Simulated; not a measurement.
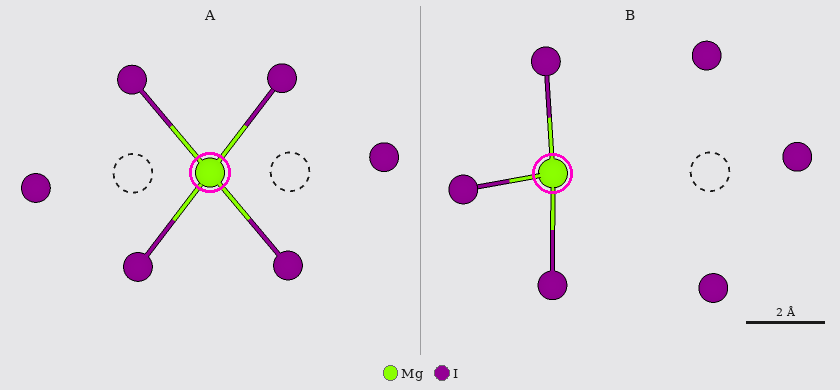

A vacancy jump of magnesium in MgI2 (P-3m1 phase), in a neutral cell with 23 atoms, whose images lie 9.9 Å apart. One frame is the relaxed vacancy; in the other the neighbouring Mg atom (ringed) was set half-way along its jump of 4.12 Å and all atoms were relaxed in the symmetry of that start. Dashed circles mark empty sites. Style: ball-and-stick. Shown: the slice 3.8 Å thick through the jump, out to 5.3 Å from its middle, across the jump.

The calculation used DFT PBE+D3(BJ), scalar-relativistic, plane waves, PAW. (plane-wave cutoff 420 eV; k-point mesh 2 × 2 × 2; occupations gaussian; smearing width 0.05 eV; no spin polarisation; atoms relaxed in a fixed cell; force threshold 0.02 eV/Å).

What does the half-way point cost?

Frame A is the half-way start after relaxation. It lies 0.81 eV above the relaxed vacancy. The atom stays half-way, on the straight line. The symmetry of the start was kept and can hold it there, so for a path with one hump at the middle this is the barrier or an upper bound to it. There it has 2 I as nearest neighbours, the closest at 2.68 Å. Both cells are metallic on the mesh.

Time and hardware: of two of the runs behind this (PBE+D3(BJ) relaxation; inputs of 23 atoms), the shorter took 1.7 min of wall time and the longer 4.2 min, on 4 threads of Arm Neoverse V1. Launch command: `dft run input.yaml --threads 4 --pin off --max-ram 9216MiB --backend cpu --events-out ev --progress --plain --runs-dir out`. The hosts were shared, and the program was a development build.
